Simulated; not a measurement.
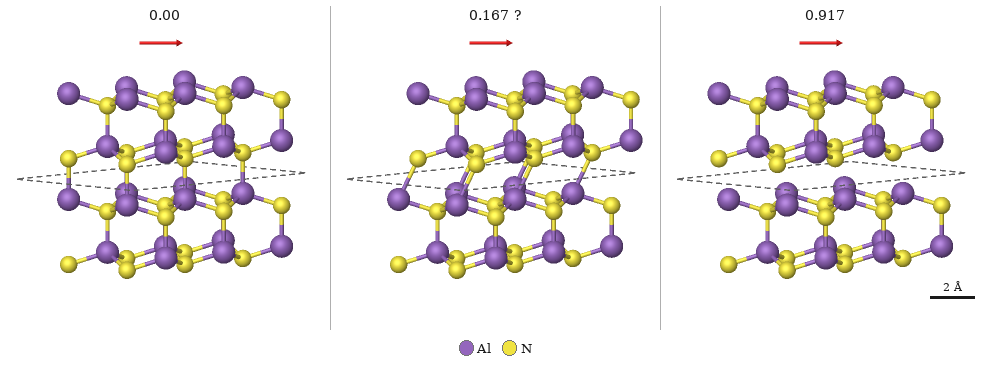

Energy scan for a crystal of AlN (P6_3mc), in which the crystal above a cut along the (0 0 1) plane of the conventional cell (between a plane of Al below and one of N above, 1.92 Å apart) is slid rigidly by fractions of an in-plane lattice vector 5.39 Å long (a generalised stacking fault). One cut stands in each cell, which starts 10.0 Å high; nothing is relaxed, and the dashed outline marks the cut, the arrow on top the direction of slip. A ball-and-stick model of the layers on both sides of the cut, seen from the side, nearly along the cut plane.

Computed with an electronic-structure code, DFT PBE, scalar-relativistic, plane waves, PAW. Settings: plane-wave cutoff 420 eV; k-point mesh 8 × 8 × 3; occupations gaussian; smearing width 0.05 eV; no spin polarisation. Energies (free energies at the smearing named) are counted from the cell as listed in its source, which wasn't relaxed.

| slip (fraction of the lattice vector) | γ (mJ/m²) |
| --- | --- |
| 0.0000 | 0 |
| 0.0833 | 458 |
| 0.1667 | ? |
| 0.2500 | 3139 |
| 0.3333 | 3757 |
| 0.4167 | 3322 |
| 0.5000 | 2794 |
| 0.5833 | 2793 |
| 0.6667 | 2962 |
| 0.7500 | 2600 |
| 0.8333 | 1549 |
| 0.9167 | 442 |

Fill in the missing row.

Answer. A straight line between the two neighbours gives 1799 mJ/m². A cubic through the four nearest rows (0.0000, 0.0833, 0.2500, 0.3333) gives, with Lagrange weights, (−0.1667)(0) + (0.6664)(458) + (0.6672)(3139) + (−0.1669)(3757) = 1773 mJ/m². The calculation gives 1712 mJ/m², so the cubic is 61 mJ/m² too high and the straight line 87 mJ/m² too high, as the curve bends upwards here.

The whole profile:

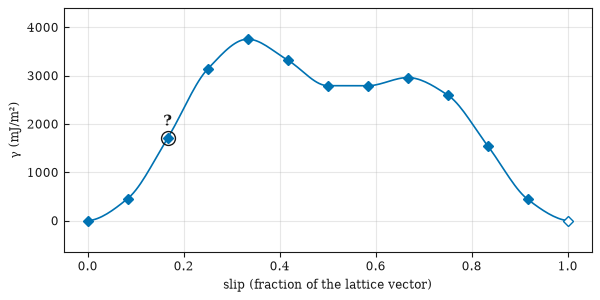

Time and hardware: 12 of the runs behind this (PBE single point; inputs of 8 atoms) needed 0.88 to 1.9 s of wall time each (median 1.6 s), on 2 threads of AMD EPYC 9R45 (Zen 5). Launch command: `dft run input.yaml --threads 2 --pin off --max-ram 5120MiB --backend cpu --events-out ev --progress --plain --runs-dir out`. The hosts were shared, so the times are rough. The program was a development build.
